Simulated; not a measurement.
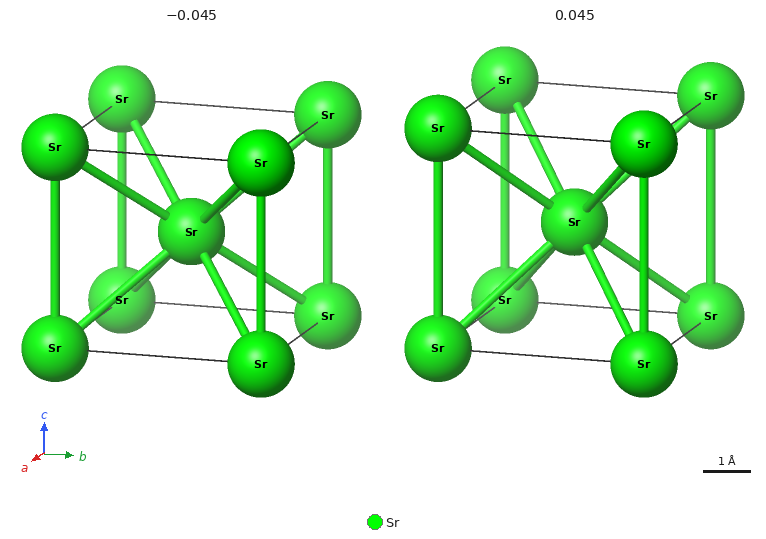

Solid Sr (set up in Im-3m), under strain along c alone (the other axes held, atoms fixed by symmetry), with energies (extrapolated to zero smearing) counted from the relaxed crystal, which is the row at zero. The picture shows the first and the last member. The picture is a ball-and-stick view of the cell of the calculation, seen slightly off an axis.

Computed with an electronic-structure code: DFT PBEsol, scalar-relativistic, plane waves, PAW. (plane-wave cutoff 420 eV; k-point mesh 12 × 12 × 12; occupations gaussian; smearing width 0.1 eV; no spin polarisation)

```json
{"strain": "−0.045", "energy (meV/atom)": "5.95", "a (Å)": "4.670", "c (Å)": "4.460"}
{"strain": "−0.03", "energy (meV/atom)": "2.57", "a (Å)": "4.670", "c (Å)": "4.530"}
{"strain": "−0.015", "energy (meV/atom)": "?", "a (Å)": "?", "c (Å)": "?"}
{"strain": "0.0", "energy (meV/atom)": "0.00", "a (Å)": "4.670", "c (Å)": "4.670"}
{"strain": "0.015", "energy (meV/atom)": "0.49", "a (Å)": "4.670", "c (Å)": "4.740"}
{"strain": "0.03", "energy (meV/atom)": "1.97", "a (Å)": "4.670", "c (Å)": "4.810"}
{"strain": "0.045", "energy (meV/atom)": "4.31", "a (Å)": "4.670", "c (Å)": "4.880"}
```

> Estimate the missing row from the others, and compare with the calculation.

A parabola through three neighbouring rows (−0.045, −0.03, 0.0) gives, with Lagrange weights, (−0.3333)(5.95) + (1.0000)(2.57) + (0.3333)(0.00) = 0.59 meV/atom. The calculation gives 0.64 meV/atom (a = 4.670 Å, c = 4.600 Å). The estimate is 0.05 meV/atom too low. From the first member to the last: Sr–Sr 4.460 → 4.880 Å, Sr–Sr 3.985 → 4.106 Å.

The whole series:

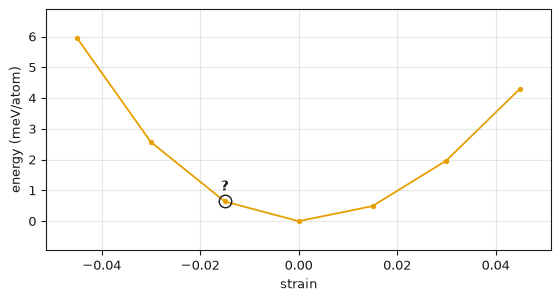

Whether another phase lies lower wasn't checked.

Run times: 7 of the runs behind this (PBEsol single point; inputs of 2 atoms) took 4 to 6.2 s of wall time each (median 4.3 s), on one thread of AMD EPYC 9R45 (Zen 5) or Arm Neoverse V1. Launch command: `dft run input.yaml --threads 1 --pin off --max-ram 2560MiB --backend cpu --events-out ev --progress --plain --runs-dir out`. The hosts were shared, and the program was a development build.
